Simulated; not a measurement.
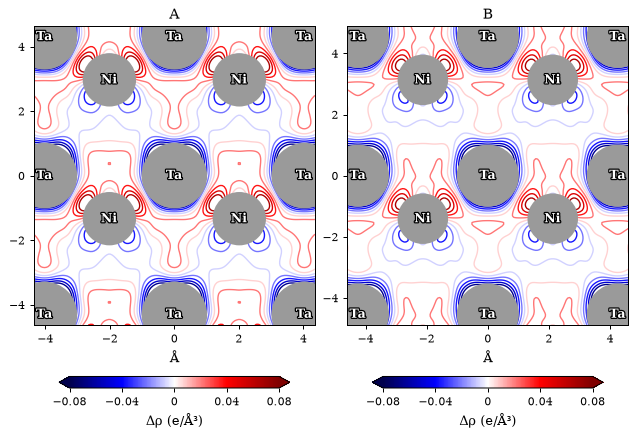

TaNi3: deformation density on the (010) plane of the conventional cell at two volumes, with the same fractional coordinates and one colour scale. Grey discs cover the cores.

Space group Pmmn; not relaxed (largest force 0.8 eV/Å); spin-polarised.

The calculation used DFT PBE, scalar-relativistic, plane waves, PAW.

Q: How do the two volumes compare, and how does the bonding charge respond?

A: B is the larger cell: A has 85 % of the volume of B.
The pressure is 1 GPa in B and 54 GPa in A.
The rearranged charge is 0.15 e an atom in B and 0.14 e in A.
The scaled cell isn't relaxed: forces reach 1.6 eV/Å.

Run times: 110 s (base cell) and 90 s (scaled cell), on 2 threads of AMD EPYC 9R14 (Zen 4), on a shared host.
